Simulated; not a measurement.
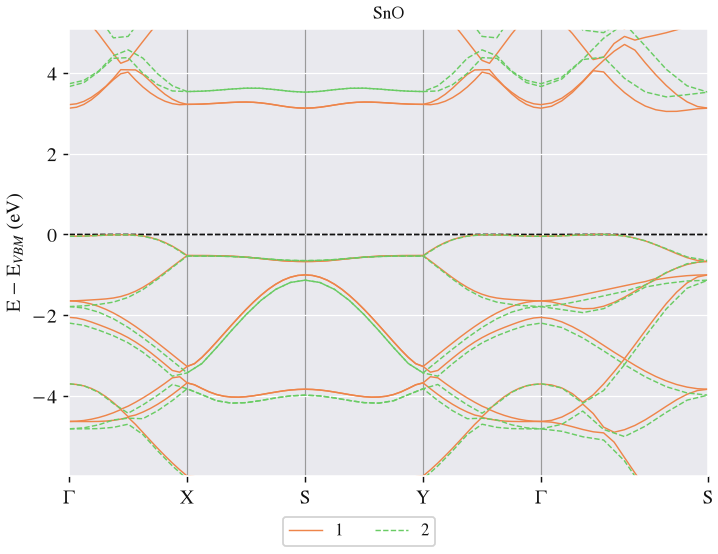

Band structures of SnO (slab), 4 atoms in the cell, by two methods on the same cell. Each is counted from its own valence-band top.

Which curve is which? The methods: r2SCAN, PBE+D3(BJ).

Answer. 1 is PBE+D3(BJ); 2 is r2SCAN. PBE+D3(BJ) gives a gap of 3.05 eV along the path and r2SCAN gives a gap of 3.41 eV along the path.

Settings. PBE+D3(BJ): DFT PBE+D3(BJ), scalar-relativistic, plane waves, PAW, no spin polarisation, 6×6×1 k mesh, 420 eV cutoff, Gaussian smearing of 0.02 eV. r2SCAN: DFT r2SCAN, scalar-relativistic, plane waves, PAW, no spin polarisation, 6×6×1 k mesh, 500 eV cutoff, Gaussian smearing of 0.02 eV.

Timing: of two timed runs behind this (inputs of 4 atoms), the shorter took 40 s of wall time and the longer 61 s, on 2 threads of Arm Neoverse N1. The hosts were shared, so the times are rough. The program was a development build.
